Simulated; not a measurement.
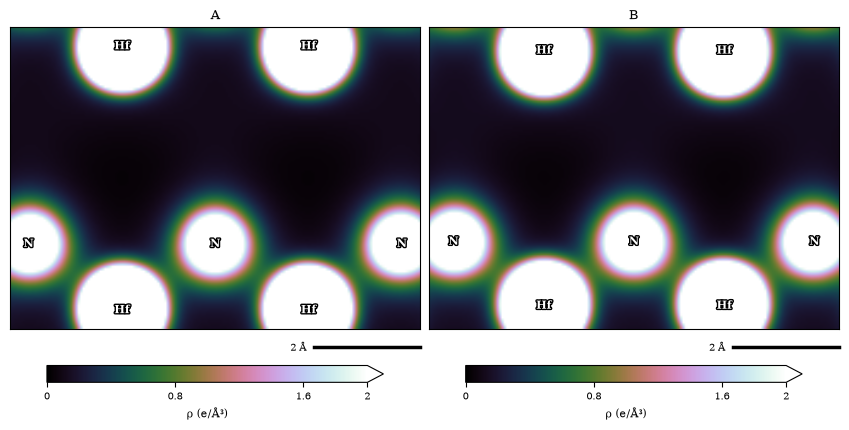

HfN. The valence pseudo-density of two cells that differ in size, on the (101̄) plane of each (indices in the axes of the calculation cell), at one length scale and on one colour scale; one has 13.9 and the other 15.4 Å³ an atom.

The calculation used an electronic-structure code, Kohn-Sham DFT of a periodic cell, PBEsol, built-in PAW.

In a PAW calculation such maps are meaningful between the atoms, not at the nuclei.

### Which panel shows the smaller cell, and what does the compression change?

Panel B is the smaller cell, by 10 % in volume. From the larger cell to the smaller, the shortest Hf–N contact goes from 2.15 to 2.08 Å, and the density at its midpoint from 0.7 to 0.83 e/Å³; the pressure goes from −12 to 8 GPa.

Of two timed runs behind this (PBEsol single point; inputs of 2 atoms), the shorter took 2.8 s of wall time and the longer 3 s, on one thread of Intel Xeon at 2.3 GHz. The hosts were shared, so the times are rough. The program was a development build.
